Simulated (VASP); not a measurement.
## From PtTe to GaN

System: PtTe (4 atoms in the cell).
Method of run A: Kohn-Sham DFT of a periodic cell, PBE, VASP PAW PBE potentials, recommended, no spin polarisation (VASP 6.6.1).
System of run B: GaN (P6₃mc, 4 atoms in the cell).

On run A: The structure derives from an entry of the Crystallography Open Database. On run B: The structure derives from an entry of the Crystallography Open Database. 

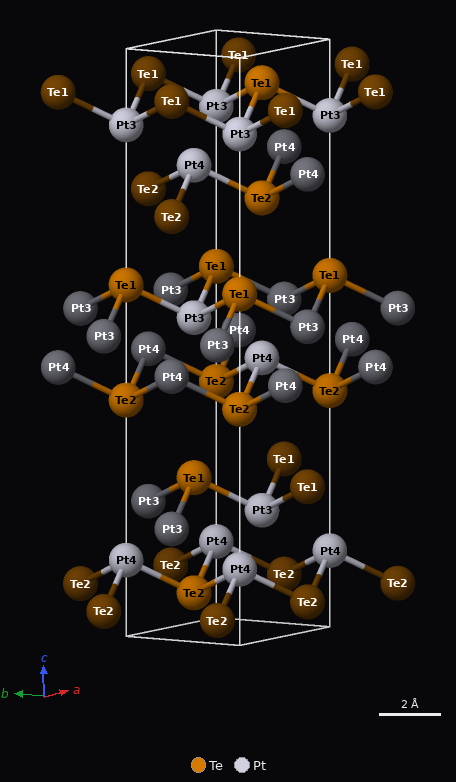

The input geometry (ball-and-stick view of the cell 3 times as large as that of the calculation, set on its symmetry axes, seen at an oblique angle; neighbours outside the cell are drawn fainter; atoms are numbered from 1 in the order of the input).

INCAR, run A:
```
SYSTEM = TePt
  ALGO = Normal
  EDIFF = 1E-6
  EDIFFG = -0.01
  ENCUT = 520
  GGA = PE
  IBRION = 2
  ISIF = 3
  ISMEAR = 0
  LASPH = .TRUE.
  LCHARG = .FALSE.
  LREAL = .FALSE.
  LWAVE = .FALSE.
  NELM = 120
  NSW = 90
  PREC = Accurate
  SIGMA = 0.1
```

KPOINTS, run A:
```
k-points
0
G
  8 8 8
  0 0 0
```

POSCAR, run A:
```
TePt
1.0
    1.9815661300      1.1440577400      6.6610334800
   -1.9815661300      1.1440577400      6.6610334800
    0.0000000000     -2.2881154700      6.6610334800
Te Pt
2 2
Direct
    0.5980000000      0.5980000000      0.5980000000
    0.4020000000      0.4020000000      0.4020000000
    0.8703333300      0.8703333300      0.8703333300
    0.1296666700      0.1296666700      0.1296666700
```

Command:
```bash
cat potpaw_PBE.64/Te/POTCAR potpaw_PBE.64/Pt/POTCAR > POTCAR
mpirun -np 1 vasp_std > vasp.out
```

Hardware: 1 thread of Intel Xeon (Sapphire Rapids), 64 GiB of memory available, shared host.

OSZICAR and lines of OUTCAR (run A):
```
N       E                     dE             d eps       ncg     rms          rms(c)
DAV:   1     0.178647985695E+03    0.17865E+03   -0.14370E+04  2600   0.142E+03
DAV:   2    -0.111026723083E+02   -0.18975E+03   -0.17952E+03  3168   0.258E+02
DAV:   3    -0.202472458822E+02   -0.91446E+01   -0.87940E+01  3116   0.550E+01
DAV:   4    -0.204153662570E+02   -0.16812E+00   -0.16752E+00  3124   0.820E+00
DAV:   5    -0.204185414631E+02   -0.31752E-02   -0.31743E-02  3056   0.112E+00    0.160E+01
DAV:   6    -0.199335077379E+02    0.48503E+00   -0.17984E+00  2900   0.116E+01    0.919E+00
DAV:   7    -0.198376988127E+02    0.95809E-01   -0.44904E-01  2680   0.561E+00    0.299E+00
[...]
DAV:   6    -0.198558084762E+02   -0.25905E-05   -0.60301E-06  2892   0.165E-02    0.341E-02
DAV:   7    -0.198558073837E+02    0.10924E-05   -0.16039E-06  1624   0.107E-02    0.128E-02
DAV:   8    -0.198558070874E+02    0.29636E-06   -0.12581E-06  1324   0.635E-03
   8 F= -.19855807E+02 E0= -.19850188E+02  d E =-.571537E-02
       N       E                     dE             d eps       ncg     rms          rms(c)
DAV:   1    -0.198558351265E+02   -0.27743E-04   -0.25807E-03  2600   0.320E-01    0.462E-02
DAV:   2    -0.198558103295E+02    0.24797E-04   -0.18613E-04  2664   0.123E-01    0.219E-02
DAV:   3    -0.198558062448E+02    0.40847E-05   -0.11866E-05  2848   0.309E-02    0.645E-03
DAV:   4    -0.198558055630E+02    0.68176E-06   -0.47782E-06  2688   0.108E-02
   9 F= -.19855806E+02 E0= -.19850187E+02  d E =-.571385E-02
[... from OUTCAR:]
  free energy    TOTEN  =       -19.85580556 eV
  energy without entropy =      -19.84456910  energy(sigma->0) =      -19.85018733
 E-fermi :   7.7818     XC(G=0): -10.6317     alpha+bet :-12.8040
  free  energy   TOTEN  =       -19.8558055630 eV
  energy  without entropy=      -19.8445690998  energy(sigma->0) =      -19.85018733
```

For run B the input was changed thus:
```diff
-SYSTEM = TePt
+SYSTEM = GaN
-  8 8 8
+  10 10 5
-TePt
+GaN
-    1.9815661300      1.1440577400      6.6610334800
-   -1.9815661300      1.1440577400      6.6610334800
-    0.0000000000     -2.2881154700      6.6610334800
-Te Pt
+    3.1800000000      0.0000000000      0.0000000000
+   -1.5900000000      2.7539607800      0.0000000000
+    0.0000000000      0.0000000000      5.1660000000
+Ga N
-    0.5980000000      0.5980000000      0.5980000000
-    0.4020000000      0.4020000000      0.4020000000
-    0.8703333300      0.8703333300      0.8703333300
-    0.1296666700      0.1296666700      0.1296666700
+    0.3333333300      0.6666666700      0.0000000000
+    0.6666666700      0.3333333300      0.5000000000
+    0.3333333300      0.6666666700      0.3750000000
+    0.6666666700      0.3333333300      0.8750000000
```

What does this change do to the results?

The total energies belong to different systems, so their difference says nothing on which is more stable or more accurate. A gap of 1.71 eV opens on the mesh, where run A has none. The volume per atom goes from 23.78 to 11.76 Å³. The SCF takes 43 iterations over all geometry steps against 75. The irreducible k-points go from 65 to 42. On the same kind of shared host run B took about 0.058 times as long.

OSZICAR and lines of OUTCAR (run B):
```
N       E                     dE             d eps       ncg     rms          rms(c)
DAV:   1     0.285455099387E+03    0.28546E+03   -0.18377E+04  1906   0.305E+03
DAV:   2     0.856070650071E+01   -0.27689E+03   -0.26785E+03  2052   0.541E+02
DAV:   3    -0.268912406218E+02   -0.35452E+02   -0.35141E+02  2142   0.158E+02
DAV:   4    -0.283181061955E+02   -0.14269E+01   -0.14237E+01  2592   0.340E+01
DAV:   5    -0.283357596043E+02   -0.17653E-01   -0.17648E-01  2068   0.366E+00    0.110E+01
DAV:   6    -0.241747449720E+02    0.41610E+01   -0.15336E+01  3328   0.584E+01    0.310E+00
DAV:   7    -0.243047684528E+02   -0.13002E+00   -0.18244E+00  2028   0.112E+01    0.272E+00
[...]
DAV:   4    -0.243265714566E+02    0.74961E-06   -0.13123E-05  1860   0.316E-02    0.664E-03
DAV:   5    -0.243265700893E+02    0.13673E-05   -0.79915E-07   972   0.907E-03    0.397E-03
DAV:   6    -0.243265691895E+02    0.89981E-06   -0.13761E-06  1016   0.125E-02
   4 F= -.24326569E+02 E0= -.24326569E+02  d E =-.415655E-01
       N       E                     dE             d eps       ncg     rms          rms(c)
DAV:   1    -0.243266388409E+02   -0.68752E-04   -0.45137E-03  1958   0.545E-01    0.440E-02
DAV:   2    -0.243266159990E+02    0.22842E-04   -0.15354E-04  2672   0.173E-01    0.258E-02
DAV:   3    -0.243265982887E+02    0.17710E-04   -0.23392E-05  2458   0.760E-02    0.244E-03
DAV:   4    -0.243265989689E+02   -0.68015E-06   -0.77488E-06  1922   0.280E-02
   5 F= -.24326599E+02 E0= -.24326599E+02  d E =-.297793E-04
[... from OUTCAR:]
  free energy    TOTEN  =       -24.32659897 eV
  energy without entropy =      -24.32659897  energy(sigma->0) =      -24.32659897
 E-fermi :   5.4660     XC(G=0): -11.5161     alpha+bet :-13.0236
  free  energy   TOTEN  =       -24.3265989689 eV
  energy  without entropy=      -24.3265989689  energy(sigma->0) =      -24.32659897
```

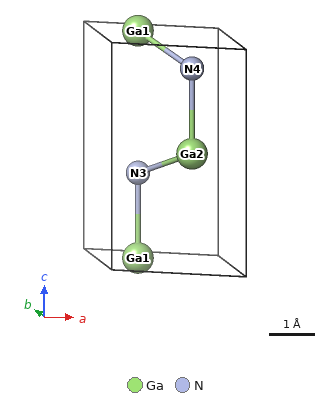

The input structure of run B (ball-and-stick view of the cell of the calculation, seen slightly off an axis; atoms are numbered from 1 in the order of the input).

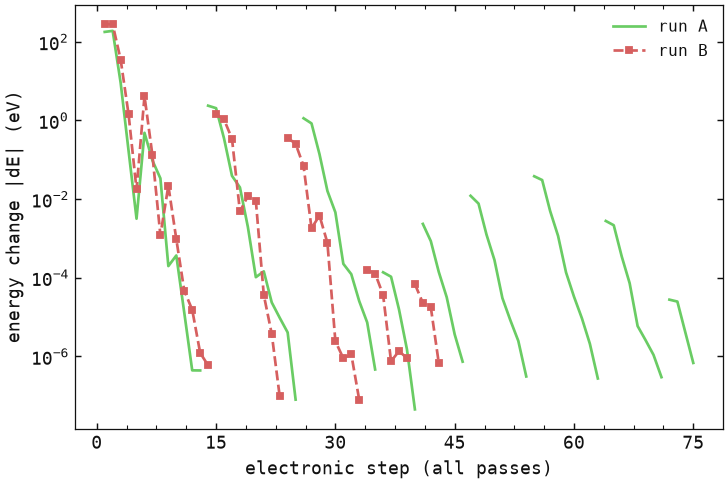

Convergence of the two runs: energy change |dE| against the electronic step. A break in a curve parts two SCF passes. Run A takes 75 steps in all, and run B takes 43.

The two runs side by side:

```tsv
quantity	run A	run B
outcome	converged	converged
free energy per atom (eV)	−4.9640	−6.0816
energy per atom, smearing taken to zero (eV)	−4.9625	−6.0816
gap on the mesh (eV)	0.00	1.71
pressure (GPa)	0.03	0.10
volume per atom (Å³)	23.78	11.76
largest force (eV/Å)	0.010	0.007
SCF iterations	75	43
irreducible k-points	65	42
```

For run A: Spin–orbit coupling is left out, which matters for Pt.

Of two timed runs behind this (PBE cell relaxation; inputs of 4 atoms), the shorter took 62 s of wall time and the longer 18 min, on one MPI rank of Intel Xeon Platinum 8488C (Sapphire Rapids). The machines were shared with other jobs.
